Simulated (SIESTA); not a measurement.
# A series of single points on AlNi

System: AlNi (Cmmm, 2 atoms in the cell).
Method: Kohn-Sham DFT of a periodic cell, LDA, PseudoDojo 0.4 standard, converted to PSML, spin-polarised (SIESTA 5.4.2).

The 7 runs differ only in the geometry, by an even scaling of the cell at fixed fractional positions. The structure derives from a Materials Project entry.

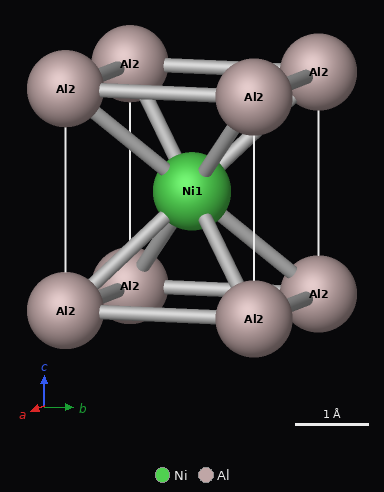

Figure 1. The structure of run 4 (ball-and-stick view of the cell of the calculation, seen slightly off an axis; atoms are numbered from 1 in the order of the input). An atom can appear more than once, as a periodic image.

**Input of run 4**
```
SystemName                      AlNi
SystemLabel                     AlNi
NumberOfSpecies                 2
NumberOfAtoms                   2
%block ChemicalSpeciesLabel
  1  28 Ni
  2  13 Al
%endblock ChemicalSpeciesLabel

LatticeConstant                 1.0 Ang
%block LatticeVectors
     1.9386940000    -1.9531901500     0.0000000000
     1.9386940000     1.9531901500     0.0000000000
     0.0000000000     0.0000000000     3.0994300413
%endblock LatticeVectors
AtomicCoordinatesFormat         Fractional
%block AtomicCoordinatesAndAtomicSpecies
     0.5000000000     0.5000000000     0.5000000000  1  Ni
     0.0000000000     0.0000000000     0.0000000000  2  Al
%endblock AtomicCoordinatesAndAtomicSpecies

%block kgrid.MonkhorstPack
    8   0   0  0.0
    0   8   0  0.0
    0   0   7  0.0
%endblock kgrid.MonkhorstPack
XC.Functional                   LDA
XC.Authors                      PW92
PAO.BasisSize                   DZP
PAO.EnergyShift                 0.003 Ry
Mesh.Cutoff                     800 Ry
Spin                            polarized
%block DM.InitSpin
    1   1.000
    2   0.000
%endblock DM.InitSpin
OccupationFunction              FD
ElectronicTemperature           0.05 eV
MaxSCFIterations                200
SCF.MustConverge                false
SCF.Mixer.Method                Pulay
SCF.Mixer.Weight                0.1
SCF.Mixer.History               10
SCF.DM.Tolerance                5.0e-05
SCF.H.Tolerance                 1.0e-03 eV
WriteForces                     true
Charge.Mulliken                 end
%block PAO.Basis
  Ni 5
  n=3 0 2
    2.442 0.000
  n=4 0 2
    7.025 0.000
  n=3 1 2
    2.721 0.000
  n=4 1 1
    7.025
  n=3 2 2
    4.458 0.000
%endblock PAO.Basis
```

Command:
```bash
siesta AlNi.fdf > AlNi.out 2>&1
```

Run 2 differs from it as follows:
```diff
-     1.9386940000    -1.9531901500     0.0000000000
-     1.9386940000     1.9531901500     0.0000000000
-     0.0000000000     0.0000000000     3.0994300413
+     1.9124922205    -1.9267924526     0.0000000000
+     1.9124922205     1.9267924526     0.0000000000
+     0.0000000000     0.0000000000     3.0575407166
```

**Results, with one run withheld**

```csv
run,volume per atom (Å³),"free energy per atom, from the lowest run given (meV)",pressure (GPa)
1,11.032,2.99,5.22
2,11.267,?,?
3,11.502,0.00,−2.85
4,11.736,6.73,−6.25
5,11.971,18.24,−9.36
6,12.206,33.98,−12.06
7,12.441,53.49,−14.49
```

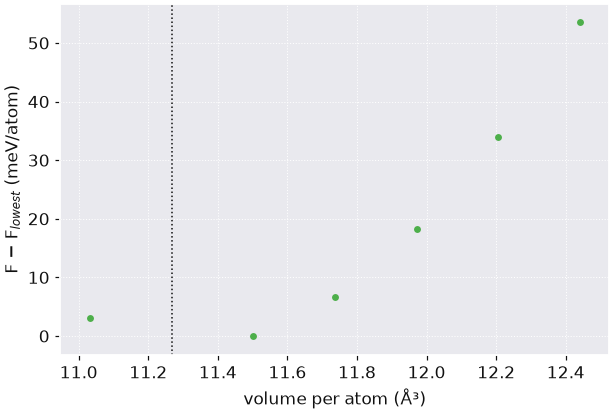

Figure 2. Free energy per atom of the runs given; the dotted line marks run 2.

Fit the runs given and predict run 2.

A cubic polynomial in V^(−2/3) (the Birch–Murnaghan form), fitted to the 6 runs given, misses them by at most 0.01 meV per atom. With x = V^(−2/3) − 0.19294 Å⁻², it reads F = 9.4039 − 4092.1 x + 3.7648e+05 x² + 4.58e+05 x³ (meV per atom). At run 2 it gives −1.48 meV per atom, and the run itself gives −1.46. The slope of the fit gives a pressure −dF/dV of 0.94 GPa there, and the run prints 0.95 GPa. The fit has its minimum at 11.323 Å³ per atom, where V d²F/dV² gives 190 GPa. Cell shape and fractional positions are held, so this is the stiffness under even scaling; the relaxed bulk modulus wasn't computed.

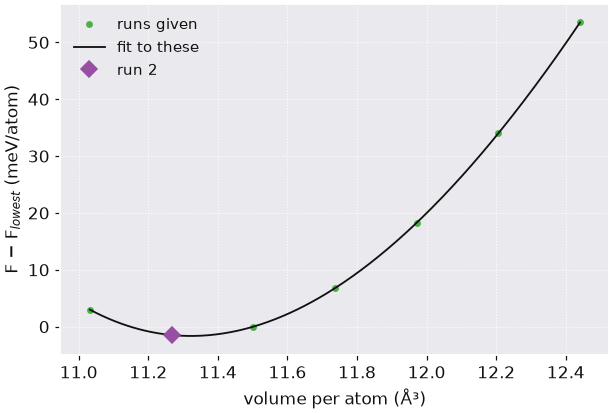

Figure 3. The fit and the withheld run.

**Some lines of the output (run 2)**
```
[...]
outcell: Cell volume (Ang**3)        :     22.5339
stepf: Fermi-Dirac step function
siesta: Etot    =     -4623.525833
siesta: FreeEng =     -4623.531709
        iscf     Eharris(eV)        E_KS(eV)     FreeEng(eV)     dDmax    Ef(eV) dHmax(eV)
siesta: E_KS(eV) =            -4627.6525
siesta: E_KS - E_eggbox =     -4627.6525
siesta: Etot    =     -4627.652503
siesta: FreeEng =     -4627.662108
siesta:         Fermi =      -6.523458
siesta: Cell volume =         22.533926 Ang**3
    Orbital volume contribution        =           2.562148 eV
```

Notes: Points of doubt noted for this run: mulliken charges of long orbitals. With a small basis of atomic orbitals these values can differ much from converged plane-wave results.

Run times: 7 timed runs behind this (LDA single point; inputs of 2 atoms) took 3.1 to 3.7 min of wall time each (median 3.4 min), on one thread of Arm Neoverse V2. The hosts were shared, so the times are rough.
